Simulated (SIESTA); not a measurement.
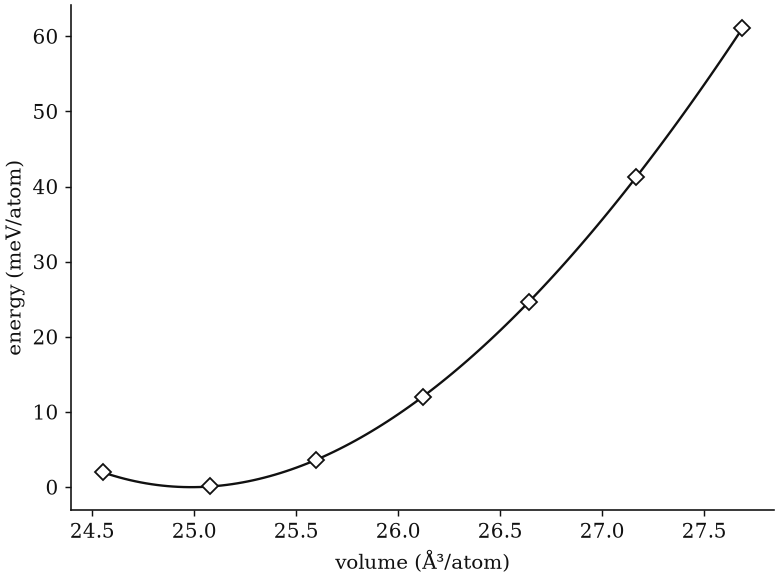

The picture above shows the energy against volume.

How it was computed, with SIESTA 5.4.2: DFT in numerical atomic orbitals with pseudopotentials, no spin polarisation; energies at scaled volumes of the given cell, shape and fractions fixed, counted from the fit's minimum, third-order Birch-Murnaghan fit. Level: LDA.

Question: For which of these solids was it computed?
A. TiSe, P4/nmm (No. 129)
B. KMgF₃, Pm-3m (No. 221)
C. SnSe, Pnma (No. 62)
D. Ta, P6_3/mmc (No. 194)

Answer: A, TiSe: energy from 0.09 meV/atom to 61.05 meV/atom, V0 24.98 Å³/atom, B0 81.4 GPa. The others give: KMgF₃, energy from 0.11 meV/atom to 34.45 meV/atom, V0 12.09 Å³/atom, B0 90.3 GPa; Ta, energy from 0 meV/atom to 163 meV/atom, V0 17.71 Å³/atom, B0 225 GPa; SnSe, energy from 0.36 meV/atom to 20.68 meV/atom, V0 26.44 Å³/atom, B0 58.3 GPa.

For KMgF₃, limits of the calculation: mulliken charges mean little with such far-reaching orbitals.

For SnSe, limits of the calculation: mulliken charges mean little with such far-reaching orbitals; the atomic fractions, and in a volume scan the shape, are frozen while scaling, which makes layered, chain and framework solids too stiff.

For Ta, limits of the calculation: the fit and the printed pressures may not fully agree, or the minimum may lie near the end of the range; mulliken charges mean little with such far-reaching orbitals; short basis over semicore shells; the atomic fractions, and in a volume scan the shape, are frozen while scaling, which makes layered, chain and framework solids too stiff.

For TiSe, limits of the calculation: mulliken charges mean little with such far-reaching orbitals; the atomic fractions, and in a volume scan the shape, are frozen while scaling, which makes layered, chain and framework solids too stiff.

Timing: 4 timed runs behind this (LDA equation of state; inputs of 2 to 8 atoms) needed 7.4 to 9.9 min of wall time each, on one thread of various Arm Neoverse and Intel Xeon processors. The hosts were shared with other jobs.
